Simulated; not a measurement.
# Run report: Mg₂Ge, single-point calculation

Mg₂Ge (Fm-3m, 3 atoms in the cell), computed with DFT, PBE, plane waves, PAW, no spin polarisation.

The structure derives from a Materials Project entry. The geometry comes from this level: r2SCAN (a point of a series of strains). It belongs to a series of runs on one base structure; here: hydrostatic strain -2.0%. Figures and captions count atoms from 1; the log counts them from 0 in places.

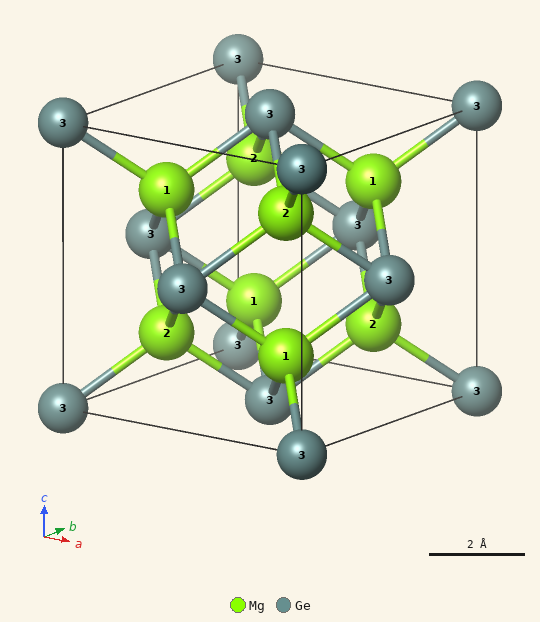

Fig. 1: The input geometry (ball-and-stick view of the cell 4 times as large as that of the calculation, set on its symmetry axes, seen at an oblique angle; atoms are numbered from 1 in the order of the input).

Input:
```yaml
crystal:
  lattice:
    - [0.0, 3.1191252123, 3.1191252123]
    - [3.1191252123, 0.0, 3.1191252123]
    - [3.1191252123, 3.1191252123, 0.0]
  atoms:
    - { symbol: Mg, position: [0.75, 0.75, 0.75] }
    - { symbol: Mg, position: [0.25, 0.25, 0.25] }
    - { symbol: Ge, position: [0.0, 0.0, 0.0] }
kpoints:
  mp_grid: { grid: [8, 8, 8] }
  band_path:
    path:
      - [0.0, 0.0, 0.0]
      - [0.5, 0.0, 0.5]
      - [0.625, 0.25, 0.625]
      - [0.375, 0.375, 0.75]
      - [0.5, 0.5, 0.5]
      - [0.5, 0.25, 0.75]
      - [0.0, 0.5, 0.5]
    npoints: 1
hamiltonian:
  xc: pbe
scf:
  occupations: { method: fermi_dirac, width: 0.02 }
  n_extra_bands: 4
output:
  forces: true
  stress: true
  eigenvalues: true
```

Machine: 4 threads of AMD EPYC (Zen 5), 32 GiB of memory available, shared host.

Launched with:
```bash
dft run input.yaml --threads 4 --pin off --max-ram 4608MiB --backend cpu --events-out ev --progress --plain --runs-dir out
```

What the program printed:
```
scf.n_extra_bands = 4 over 17 filled bands (N_el = 34.0): the run solves 21 bands
Engine: dft, x86_64-unknown-linux-gnu
Pseudopotentials: kind: paw
Pseudopotential: Mg, paw, valence charge 10, recommended cutoff 420 eV (normal), Mg.paw
Pseudopotential: Ge, paw, valence charge 14, recommended cutoff 420 eV (normal), Ge.paw
Functional definition: PBE
  parameter kappa = 0.804
  parameter beta = 0.06672455060314922
  exchange = pbe_x(kappa = kappa, mu = beta*pi^2/3)
  correlation = pbe_c(beta = beta)
Crystal: 3 atoms, lattice volume = 60.692 Å³
Basis set: ecut = 420 eV, 1243 PW (Γ), exchange–correlation on 60×60×60 points (8 copies of the dense FFT grid, shifted against one another)
Bands: 21, of which v1, the nominal top of the filled ones, is band 17 counted from 1 (16 counted from 0)
Symmetry: 48 space group operations
Space group: Fm-3m (ITA 225), of the structure as read, at distance tolerance 3.9e-5 Å
k-points: 29 of 512
Non-local potential: Mg, projectors of the file, l = 0: 3, l = 1: 2, l = 2: 1
Non-local potential: Ge, projectors of the file, l = 0: 2, l = 1: 2, l = 2: 3, l = 3: 1
PAW form: soft (Blöchl's): semilocal exchange-correlation on the pseudo side does not see the compensation charge
PAW one-centre angular grid: Mg, 110 points (default); XC on 64 Gauss nodes
PAW one-centre angular grid: Ge, 590 points (default); XC on 64 Gauss nodes
Initial density: superposition of atomic densities (neutral atoms: chi_scale 0, normalization atom), corrected by the library's trained network
Initial wavefunctions: pseudopotential atomic-orbital guess
Functional: x = pbe(κ = 0.804, μ = 0.2195149727645171), c = pbe(β = 0.06672455060314922)
SCF iter   1: F=—  HF=-8143.338333 eV  |F-HF|=—  |Δ(HF+E_count)|=         —  Δρ=4.56e-3  dr2=3.06e-2  ethr=1.77e-3  ⟨swp⟩=6.1  Hψ=2719  notcnv=0
preconditioner: auto → Kerker (q_TF=auto, 2.477 Å⁻¹)  [metal: Δε(μ)=0.009 eV  Ē_g=7.687 eV  σ=0.020 eV  W_gap=0.11  n_scr=14 (ndim 8)  ℏωp=13.5 eV  f_vac=0.031  D(μ)=0.29/eV (n_scr^D=0)]
SCF iter   2: F=—  HF=-8143.333112 eV  |F-HF|=—  |Δ(HF+E_count)|=   5.22e-3  Δρ=3.03e-3  dr2=1.36e-2  ethr=9.00e-5  ⟨swp⟩=2.2  Hψ=1014  notcnv=0
SCF iter   3: F=—  HF=-8143.329847 eV  |F-HF|=—  |Δ(HF+E_count)|=   3.27e-3  Δρ=1.10e-3  dr2=7.43e-4  ethr=4.01e-5  ⟨swp⟩=2.1  Hψ=849  notcnv=0
SCF iter   4: F=—  HF=-8143.329619 eV  |F-HF|=—  |Δ(HF+E_count)|=   2.27e-4  Δρ=4.90e-4  dr2=2.00e-4  ethr=2.18e-6  ⟨swp⟩=2.0  Hψ=1147  notcnv=0
SCF iter   5: F=—  HF=-8143.329797 eV  |F-HF|=—  |Δ(HF+E_count)|=   1.77e-4  Δρ=2.99e-4  dr2=3.41e-5  ethr=5.88e-7  ⟨swp⟩=2.0  Hψ=1133  notcnv=0
SCF iter   6: F=—  HF=-8143.329771 eV  |F-HF|=—  |Δ(HF+E_count)|=   2.52e-5  Δρ=1.49e-4  dr2=1.28e-5  ethr=1.00e-7  ⟨swp⟩=2.0  Hψ=1099  notcnv=0
SCF iter   7: F=—  HF=-8143.329771 eV  |F-HF|=—  |Δ(HF+E_count)|=   1.13e-7  Δρ=4.40e-5  dr2=1.29e-6  ethr=3.77e-8  ⟨swp⟩=2.0  Hψ=1103  notcnv=0
SCF iter   8: F=-8143.329771 eV  HF=-8143.329771 eV  |F-HF|=9.20e-9  |Δ(HF+E_count)|=   8.76e-8  Δρ=1.14e-5  dr2=5.48e-8  ethr=2.94e-10  ⟨swp⟩=3.1  Hψ=2554  notcnv=0
SCF 1 converged in 8 iterations: F = -8143.329771 eV  dr2 = 5.48e-8
  greatest PAW one-centre occupation: 1.000 electrons in one spin orbital (limit 2), on the Mg atom at site 1 (counted from 0), in its partial waves of l = 0
NSCF: frozen V_eff on 7 k-points
SCF converged after 8 iterations
Free energy (F): -8143.329771 eV
Harris-Foulkes:  -8143.329771 eV  (|F-HF|=9.20e-9)
Internal energy: -8143.329604 eV  (E = F + TS)
E sigma→0 (E₀):  -8143.329688 eV
Entropy (-TS):   -0.000168 eV (-0.056 meV/atom)
Fermi energy:    7.612957 eV
--- Per-component energies (eV) ---
  E_band       = -827.678668
  E_kinetic    = 265.457238
  E_local      = -5634.614301  (includes V_loc(G=0)·N_el)
  E_nonlocal   = 609.584545
  E_hartree    = 2221.074530
  E_xc         = -134.993219
  E_vxc        = -141.416393  (∫ρ·V_xc dr)
  E_paw        = -2604.525760  (= ΣΔE_a)
  E_vpaw       = -368.849109  (= ΣTr[D̂ρ^β])
  E_aug_tail   = 0.000334  (compensation charges beyond the density's cutoff)
  E_ewald      = -2865.312971
  E_smearing   = -0.000168  (= −TS)
  E_closure    = -0.000000  (closes the sum)
  Σ components = -8143.329771   (vs F -8143.329771, Δ=0.00e0)
--- Forces (eV/Å), atoms counted from 1 ---
  atom   1  Mg     0.00000000     0.00000000    -0.00000000
  atom   2  Mg     0.00000000    -0.00000000    -0.00000000
  atom   3  Ge    -0.00000000     0.00000000    -0.00000000
  max |Σ_I F_I| component: 1.11e-16 eV/Å
--- Stress (GPa, compression-positive) ---
        5.152613       0.000000      -0.000000
       -0.000000       5.152613      -0.000000
        0.000000      -0.000000       5.152613
  P = ⅓ Tr σ = 5.1526 GPa (51.526 kbar)
--- Band table (eV; the first three rows and the last of 29) ---
  k-point 0: bands = ["-68.3733", "-68.3693", "-35.1346", "-35.1346", "-35.1346", "-35.1166", "-35.1166", "-35.1166", "-16.0607", "-16.0607", "-16.0607", "-16.0401", "-16.0401", "-2.4792", "7.5714", "7.5714", "7.5714", "9.0145", "10.5495", "10.5495", "10.5495"]
  k-point 1: bands = ["-68.3732", "-68.3694", "-35.1340", "-35.1339", "-35.1339", "-35.1173", "-35.1173", "-35.1173", "-16.0607", "-16.0605", "-16.0605", "-16.0401", "-16.0401", "-2.3388", "6.2331", "7.4101", "7.4101", "9.5402", "10.8375", "10.8375", "11.1326"]
  k-point 2: bands = ["-68.3727", "-68.3699", "-35.1322", "-35.1320", "-35.1320", "-35.1195", "-35.1192", "-35.1192", "-16.0608", "-16.0600", "-16.0600", "-16.0400", "-16.0400", "-1.9441", "4.4892", "7.1145", "7.1145", "9.2758", "10.9678", "10.9678", "12.6783"]
  k-point 28: bands = ["-68.3713", "-68.3713", "-35.1384", "-35.1380", "-35.1258", "-35.1258", "-35.1139", "-35.1137", "-16.0603", "-16.0603", "-16.0579", "-16.0405", "-16.0392", "-0.5712", "3.7630", "3.7630", "4.7168", "10.3949", "11.5275", "11.6108", "11.6108"]
```

File bands.tsv:
```
# k_distance	band_0	band_1	band_2	band_3	band_4	band_5	band_6	band_7	band_8	band_9	band_10	band_11	band_12	band_13	band_14	band_15	band_16	band_17	band_18	band_19	band_20
# fermi_ev = 7.612957
# lock_threshold_ev = 1e-6
# [0, 0, 0] at k_distance = 0.000000
# [0.5, 0, 0.5] at k_distance = 1.007203
# [0.625, 0.25, 0.625] at k_distance = 1.363303
# [0.375, 0.375, 0.75] at k_distance = 1.980087
# [0.5, 0.5, 0.5] at k_distance = 2.596870
# [0.5, 0.25, 0.75] at k_distance = 3.309070
# [0, 0.5, 0.5] at k_distance = 4.435158
# levels_relative_to = fermi_ev
# free_energy_ev = -8143.329771
# largest_residual_norms_ev = 3.843e-4 4.814e-4 5.290e-4 6.532e-4 7.431e-4 5.975e-4 8.191e-4 6.242e-4 2.910e-4 4.014e-4 5.201e-4 4.431e-4 1.245e-3 1.441e-3 7.368e-4 9.850e-4 1.407e-3 1.135e-3 1.682e-3 1.353e-3 8.696e-4
0.000000	-75.986304	-75.982220	-42.747566	-42.747566	-42.747566	-42.729515	-42.729515	-42.729515	-23.673646	-23.673646	-23.673646	-23.653094	-23.653094	-10.092169	-0.041545	-0.041545	-0.041545	1.401567	2.936555	2.936555	2.936555
1.007203	-75.984922	-75.983564	-42.752438	-42.749838	-42.749838	-42.727673	-42.727673	-42.725774	-23.675635	-23.670858	-23.670858	-23.654058	-23.651580	-8.221258	-4.742872	-2.139871	-2.139871	0.041239	0.667393	8.258192	8.258192
1.363303	-75.984525	-75.983963	-42.751689	-42.747060	-42.746857	-42.730698	-42.730580	-42.726327	-23.674420	-23.671780	-23.671260	-23.653558	-23.652060	-8.244526	-4.288211	-3.704924	-1.790864	0.715236	3.266685	6.278258	6.375701
1.980087	-75.984525	-75.983963	-42.751689	-42.747060	-42.746857	-42.730698	-42.730580	-42.726327	-23.674420	-23.671780	-23.671260	-23.653558	-23.652060	-8.244526	-4.288211	-3.704924	-1.790864	0.715236	3.266685	6.278258	6.375701
2.596870	-75.984249	-75.984247	-42.739372	-42.738875	-42.738694	-42.738694	-42.738576	-42.738576	-23.673803	-23.672309	-23.672309	-23.652785	-23.652785	-8.731040	-5.108165	-0.796713	-0.796713	1.274159	2.800879	2.800879	4.962458
3.309070	-75.984244	-75.984244	-42.751320	-42.750957	-42.738765	-42.738765	-42.726829	-42.726620	-23.673259	-23.673259	-23.670858	-23.653439	-23.652177	-8.184111	-3.849964	-3.849964	-2.896146	2.781926	3.914526	3.997801	3.997801
4.435158	-75.984922	-75.983564	-42.752438	-42.749838	-42.749838	-42.727673	-42.727673	-42.725774	-23.675635	-23.670858	-23.670858	-23.654058	-23.651580	-8.221258	-4.742872	-2.139871	-2.139871	0.041239	0.667393	8.258192	8.258192
```

Summary:

| quantity | value |
| --- | --- |
| outcome | converged |
| space group (tolerance 0.01 Å) | Fm-3m (225) |
| electrons treated | 34 |
| free energy | −8143.3298 eV |
| Fermi energy | 7.613 eV |
| band gap | 0.08 eV |
| pressure | 5.15 GPa |
| largest force (length of the vector) | under 0.001 eV/Å |
| peak memory | 0.4 GiB |

The cell is under a pressure of 5.2 GPa at this level, so it is not at its equilibrium volume.

Cost: the PBE single point behind this (3 atoms in its input) took 0.38 s of wall time on 4 threads of AMD EPYC 9R45 (Zen 5). The machine was shared, so the time is rough. The program was a development build.
